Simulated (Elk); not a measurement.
**Single-point calculation of GdTl₃ (part 2 of 2)**

The same run, continued: GdTl₃ (Pm-3m, 4 atoms in the cell); DFT, PBE, all-electron APW+lo, Dirac cores, scalar-relativistic bands, spin-polarised (Elk 11.2.3 (patched build)); R·Gmax 7.5, 6×6×6 k-mesh, collinear spins. The structure derives from an entry of the Crystallography Open Database. It belongs to a series of runs on one base structure; here: magnetic structure factors without spin-orbit coupling, Elk.

Geometry of the input (Å; fractional positions):
```
4.6900  0.0000  0.0000
0.0000  4.6900  0.0000
0.0000  0.0000  4.6900
Gd 0.0000  0.0000  0.0000
Tl 0.0000  0.5000  0.5000
Tl 0.5000  0.0000  0.5000
Tl 0.5000  0.5000  0.0000
```

## INFO.OUT, continued
```
Charges :
 core                        :    232.0000000
 valence                     :    75.00000000
 interstitial                :    5.755391773
 muffin-tins (core leakage)
  species : 1 (Gd)
   atom 1                    :    62.00582418     (  0.9292997902E-05)
  species : 2 (Tl)
   atom 1                    :    79.74626135     (  0.3579539742E-04)
   atom 2                    :    79.74626135     (  0.3579539742E-04)
   atom 3                    :    79.74626135     (  0.3579539742E-04)
 total in muffin-tins        :    301.2446082
 total calculated charge     :    306.9995261
 total charge                :    307.0000000
 error                       :   0.4738731888E-03

Moments :
 interstitial                :   0.9489086840E-01
 muffin-tins
  species : 1 (Gd)
   atom 1                    :    6.966661865
  species : 2 (Tl)
   atom 1                    :  -0.5321227792E-02
   atom 2                    :  -0.5321227792E-02
   atom 3                    :  -0.5321227792E-02
 total in muffin-tins        :    6.950698182
 total moment                :    7.045589050

RMS change in Kohn-Sham potential (target) :   0.1236017770E-07 (  0.1000000000E-05)
Absolute change in total energy (target)   :   0.5385358236E-05 (  0.1000000000E-04)

Convergence targets achieved

┌──────────────────┐
│ Loop number : 28 │
└──────────────────┘

Energies :
 Fermi                       :     0.26190626255108
 sum of occupied eigenvalues :     -44514.844409697
 electron kinetic            :      82846.712352119
 core electron kinetic       :      81943.266374964
 Coulomb                     :     -153596.53619158
 Coulomb potential           :     -125534.23605401
 nuclear-nuclear             :     -6122.1171078154
 electron-nuclear            :     -169537.29551726
 Hartree                     :      22062.876433494
 Madelung                    :     -90829.418164576
 xc potential                :     -1826.6677887388
 xc effective B-field        :    -0.65291545657016
 external B-field            :      0.0000000000000
 exchange                    :     -1377.8415200797
 correlation                 :     -18.627987254508
 electron entropic           :    -0.67645451176486E-03
 total energy                :     -72146.294023253
 (external B-field energy excluded from total)

Charges :
 core                        :    232.0000000
 valence                     :    75.00000000
 interstitial                :    5.755391766
 muffin-tins (core leakage)
  species : 1 (Gd)
   atom 1                    :    62.00582419     (  0.9292995891E-05)
  species : 2 (Tl)
   atom 1                    :    79.74626135     (  0.3579539703E-04)
   atom 2                    :    79.74626135     (  0.3579539703E-04)
   atom 3                    :    79.74626135     (  0.3579539703E-04)
 total in muffin-tins        :    301.2446082
 total calculated charge     :    306.9995261
 total charge                :    307.0000000
 error                       :   0.4738731663E-03

Moments :
 interstitial                :   0.9489086012E-01
 muffin-tins
  species : 1 (Gd)
   atom 1                    :    6.966661682
  species : 2 (Tl)
   atom 1                    :  -0.5321208791E-02
   atom 2                    :  -0.5321208791E-02
   atom 3                    :  -0.5321208791E-02
 total in muffin-tins        :    6.950698055
 total moment                :    7.045588916

┌──────────────────────────────┐
│ Self-consistent loop stopped │
└──────────────────────────────┘

Wrote STATE.OUT
```

## File EVALCORE.OUT
```
Species :    1 (Gd), atom :    1
 n =  1, l =  0, k =  1 :   -1838.894574
 n =  2, l =  0, k =  1 :   -303.0485144
 n =  2, l =  1, k =  1 :   -287.7101650
 n =  2, l =  1, k =  2 :   -262.1358968
 n =  3, l =  0, k =  1 :   -66.78130088
 n =  3, l =  1, k =  1 :   -60.13991320
 n =  3, l =  1, k =  2 :   -54.89322921
 n =  3, l =  2, k =  2 :   -43.43629127
 n =  3, l =  2, k =  3 :   -42.29327211
 n =  4, l =  0, k =  1 :   -13.04150189
 n =  4, l =  1, k =  1 :   -10.45661023
 n =  4, l =  1, k =  2 :   -9.289950685
 n =  4, l =  2, k =  2 :   -5.034489252
 n =  4, l =  2, k =  3 :   -4.823723382

Species :    2 (Tl), atom :    1
 n =  1, l =  0, k =  1 :   -3141.372518
 n =  2, l =  0, k =  1 :   -558.5163728
 n =  2, l =  1, k =  1 :   -536.0137034
 n =  2, l =  1, k =  2 :   -460.0860847
 n =  3, l =  0, k =  1 :   -132.9978785
 n =  3, l =  1, k =  1 :   -122.8723525
 n =  3, l =  1, k =  2 :   -105.9912002
 n =  3, l =  2, k =  2 :   -89.32736444
 n =  3, l =  2, k =  3 :   -85.72308738
 n =  4, l =  0, k =  1 :   -29.37603697
 n =  4, l =  1, k =  1 :   -25.01652366
 n =  4, l =  1, k =  2 :   -20.91220230
 n =  4, l =  2, k =  2 :   -13.80976820
 n =  4, l =  2, k =  3 :   -13.04411273
 n =  4, l =  3, k =  3 :   -3.876060615
 n =  4, l =  3, k =  4 :   -3.706927870
 n =  5, l =  0, k =  1 :   -4.395812530

Species :    2 (Tl), atom :    2
 n =  1, l =  0, k =  1 :   -3141.372518
 n =  2, l =  0, k =  1 :   -558.5163728
 n =  2, l =  1, k =  1 :   -536.0137034
 n =  2, l =  1, k =  2 :   -460.0860847
 n =  3, l =  0, k =  1 :   -132.9978785
 n =  3, l =  1, k =  1 :   -122.8723525
 n =  3, l =  1, k =  2 :   -105.9912002
 n =  3, l =  2, k =  2 :   -89.32736444
 n =  3, l =  2, k =  3 :   -85.72308738
 n =  4, l =  0, k =  1 :   -29.37603697
 n =  4, l =  1, k =  1 :   -25.01652366
 n =  4, l =  1, k =  2 :   -20.91220230
 n =  4, l =  2, k =  2 :   -13.80976820
 n =  4, l =  2, k =  3 :   -13.04411273
 n =  4, l =  3, k =  3 :   -3.876060615
 n =  4, l =  3, k =  4 :   -3.706927870
 n =  5, l =  0, k =  1 :   -4.395812530

Species :    2 (Tl), atom :    3
 n =  1, l =  0, k =  1 :   -3141.372518
 n =  2, l =  0, k =  1 :   -558.5163728
 n =  2, l =  1, k =  1 :   -536.0137034
 n =  2, l =  1, k =  2 :   -460.0860847
 n =  3, l =  0, k =  1 :   -132.9978785
 n =  3, l =  1, k =  1 :   -122.8723525
 n =  3, l =  1, k =  2 :   -105.9912002
 n =  3, l =  2, k =  2 :   -89.32736444
 n =  3, l =  2, k =  3 :   -85.72308738
 n =  4, l =  0, k =  1 :   -29.37603697
 n =  4, l =  1, k =  1 :   -25.01652366
 n =  4, l =  1, k =  2 :   -20.91220230
 n =  4, l =  2, k =  2 :   -13.80976820
 n =  4, l =  2, k =  3 :   -13.04411273
 n =  4, l =  3, k =  3 :   -3.876060615
 n =  4, l =  3, k =  4 :   -3.706927870
 n =  5, l =  0, k =  1 :   -4.395812530
```

## File LINENGY.OUT
```
Species : 1 (Gd), atom : 1
 APW functions :
  l = 0, energy derivative = 0 :   0.1500000000
  l = 1, energy derivative = 0 :   0.1500000000
  l = 2, energy derivative = 0 :   0.1500000000
  l = 3, energy derivative = 0 :   0.1500000000
  l = 4, energy derivative = 0 :   0.1500000000
  l = 5, energy derivative = 0 :   0.1500000000
  l = 6, energy derivative = 0 :   0.1500000000
  l = 7, energy derivative = 0 :   0.1500000000
  l = 8, energy derivative = 0 :   0.1500000000
  l = 9, energy derivative = 0 :   0.1500000000
 local-orbital functions :
  l.o. = 1, l = 0, energy derivative = 0 :   0.1500000000
  l.o. = 1, l = 0, energy derivative = 1 :   0.1500000000
  l.o. = 2, l = 1, energy derivative = 0 :   0.1500000000
  l.o. = 2, l = 1, energy derivative = 1 :   0.1500000000
  l.o. = 3, l = 2, energy derivative = 0 :   0.1500000000
  l.o. = 3, l = 2, energy derivative = 1 :   0.1500000000
  l.o. = 4, l = 3, energy derivative = 0 :   0.1500000000
  l.o. = 4, l = 3, energy derivative = 1 :   0.1500000000
  l.o. = 5, l = 3, energy derivative = 0 :   0.1500000000
  l.o. = 5, l = 3, energy derivative = 0 :   0.1847070919
  l.o. = 6, l = 0, energy derivative = 0 :   0.1500000000
  l.o. = 6, l = 0, energy derivative = 0 :   -1.343609998
  l.o. = 7, l = 1, energy derivative = 0 :   0.1500000000
  l.o. = 7, l = 1, energy derivative = 0 :  -0.5173582767
  l.o. = 8, l = 3, energy derivative = 0 :   0.1500000000
  l.o. = 8, l = 3, energy derivative = 1 :   0.1500000000
  l.o. = 8, l = 3, energy derivative = 2 :   0.1500000000

Species : 2 (Tl), atom : 1
 APW functions :
  l = 0, energy derivative = 0 :   0.1500000000
  l = 1, energy derivative = 0 :   0.1500000000
  l = 2, energy derivative = 0 :   0.1500000000
  l = 3, energy derivative = 0 :   0.1500000000
  l = 4, energy derivative = 0 :   0.1500000000
  l = 5, energy derivative = 0 :   0.1500000000
  l = 6, energy derivative = 0 :   0.1500000000
  l = 7, energy derivative = 0 :   0.1500000000
  l = 8, energy derivative = 0 :   0.1500000000
  l = 9, energy derivative = 0 :   0.1500000000
 local-orbital functions :
  l.o. = 1, l = 0, energy derivative = 0 :   0.1500000000
  l.o. = 1, l = 0, energy derivative = 1 :   0.1500000000
  l.o. = 2, l = 1, energy derivative = 0 :   0.1500000000
  l.o. = 2, l = 1, energy derivative = 1 :   0.1500000000
  l.o. = 3, l = 2, energy derivative = 0 :   0.1500000000
  l.o. = 3, l = 2, energy derivative = 1 :   0.1500000000
  l.o. = 4, l = 1, energy derivative = 0 :   0.1500000000
  l.o. = 4, l = 1, energy derivative = 0 :   -2.378948090
  l.o. = 5, l = 2, energy derivative = 0 :   0.1500000000
  l.o. = 5, l = 2, energy derivative = 0 :  -0.1498210385

Species : 2 (Tl), atom : 2
 APW functions :
  l = 0, energy derivative = 0 :   0.1500000000
  l = 1, energy derivative = 0 :   0.1500000000
  l = 2, energy derivative = 0 :   0.1500000000
  l = 3, energy derivative = 0 :   0.1500000000
  l = 4, energy derivative = 0 :   0.1500000000
  l = 5, energy derivative = 0 :   0.1500000000
  l = 6, energy derivative = 0 :   0.1500000000
  l = 7, energy derivative = 0 :   0.1500000000
  l = 8, energy derivative = 0 :   0.1500000000
  l = 9, energy derivative = 0 :   0.1500000000
 local-orbital functions :
  l.o. = 1, l = 0, energy derivative = 0 :   0.1500000000
  l.o. = 1, l = 0, energy derivative = 1 :   0.1500000000
  l.o. = 2, l = 1, energy derivative = 0 :   0.1500000000
  l.o. = 2, l = 1, energy derivative = 1 :   0.1500000000
  l.o. = 3, l = 2, energy derivative = 0 :   0.1500000000
  l.o. = 3, l = 2, energy derivative = 1 :   0.1500000000
  l.o. = 4, l = 1, energy derivative = 0 :   0.1500000000
  l.o. = 4, l = 1, energy derivative = 0 :   -2.378948090
  l.o. = 5, l = 2, energy derivative = 0 :   0.1500000000
  l.o. = 5, l = 2, energy derivative = 0 :  -0.1498210385

Species : 2 (Tl), atom : 3
 APW functions :
  l = 0, energy derivative = 0 :   0.1500000000
  l = 1, energy derivative = 0 :   0.1500000000
  l = 2, energy derivative = 0 :   0.1500000000
  l = 3, energy derivative = 0 :   0.1500000000
  l = 4, energy derivative = 0 :   0.1500000000
  l = 5, energy derivative = 0 :   0.1500000000
  l = 6, energy derivative = 0 :   0.1500000000
  l = 7, energy derivative = 0 :   0.1500000000
  l = 8, energy derivative = 0 :   0.1500000000
  l = 9, energy derivative = 0 :   0.1500000000
 local-orbital functions :
  l.o. = 1, l = 0, energy derivative = 0 :   0.1500000000
  l.o. = 1, l = 0, energy derivative = 1 :   0.1500000000
  l.o. = 2, l = 1, energy derivative = 0 :   0.1500000000
  l.o. = 2, l = 1, energy derivative = 1 :   0.1500000000
  l.o. = 3, l = 2, energy derivative = 0 :   0.1500000000
  l.o. = 3, l = 2, energy derivative = 1 :   0.1500000000
  l.o. = 4, l = 1, energy derivative = 0 :   0.1500000000
  l.o. = 4, l = 1, energy derivative = 0 :   -2.378948090
  l.o. = 5, l = 2, energy derivative = 0 :   0.1500000000
  l.o. = 5, l = 2, energy derivative = 0 :  -0.1498210385
```

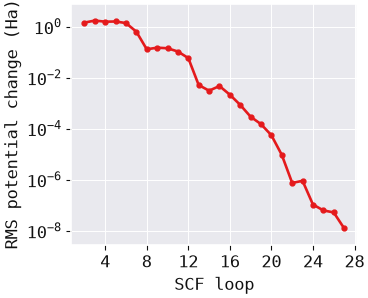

**Figure 1.** Convergence of the self-consistent field: RMS potential change against the SCF loop. The residual falls almost steadily, with no more than small rises.

## Key numbers

```tsv
quantity	value
outcome	converged
space group (tolerance 0.01 Å)	Pm-3m (221)
total energy	−72146.294023 hartree
Fermi energy	0.261906 hartree
wall time	2.1 min (CPU time 4 min)
peak memory	0.19 GiB
```

The electronic state found may not be the lowest one. Spin–orbit coupling is left out, which matters for Tl.

Hardware: 2 threads of Intel Xeon 6975P-C (Granite Rapids). The host was shared with other jobs.
